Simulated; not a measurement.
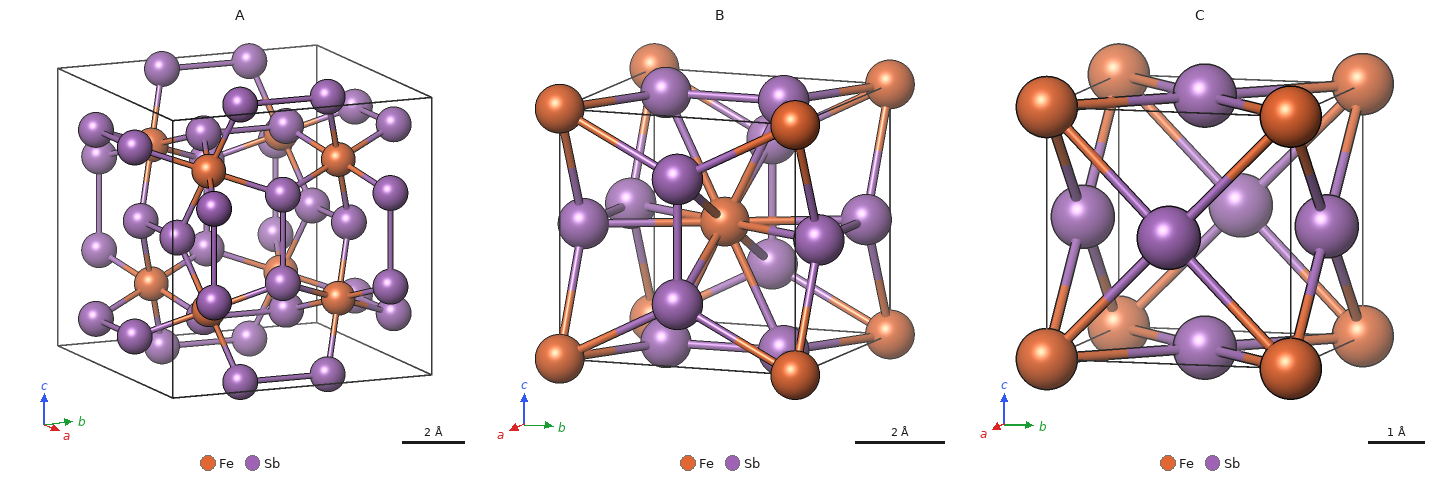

Three structures of FeSb$_{3}$, each relaxed to rest (conventional cells in solid outline, small ones repeated, each panel with its own scale). Method: DFT PBE, scalar-relativistic, plane waves, PAW, with collinear spins.

> Name the structure in each panel.

A: 32 atoms a cell on a body-centred cubic lattice, Im-3; B: Cr₃Si (A15) type, Pm-3n; C: Cu₃Au (L1₂) type, Pm-3m.

> Which of these is lowest in energy, and how far above it do the others lie?

A, then B (+624 meV/atom) and C (+633 meV/atom), energies at zero smearing.

> Collect the results in a table.

| panel | structure | E − E(lowest) (meV/atom) | volume (Å³/atom) | gap (eV) |
| --- | --- | --- | --- | --- |
| A | Im-3 | 0 | 24.2 | metal |
| B | Pm-3n | 624 | 23.7 | metal |
| C | Pm-3m | 633 | 24.0 | metal |

Some of these may be structure types tried for this composition rather than known phases, and the most stable form need not be among them. Gaps are taken on the k-mesh, the band path or extra points of each run.

Time and hardware: 3 timed runs behind this (PBE cell relaxation; inputs of 4 to 16 atoms) took 2.3 to 9.4 min of wall time each, on 1 to 4 threads of Arm Neoverse V1 or Intel Xeon 6975P-C (Granite Rapids). The hosts were shared, so the times are rough. The program was a development build.
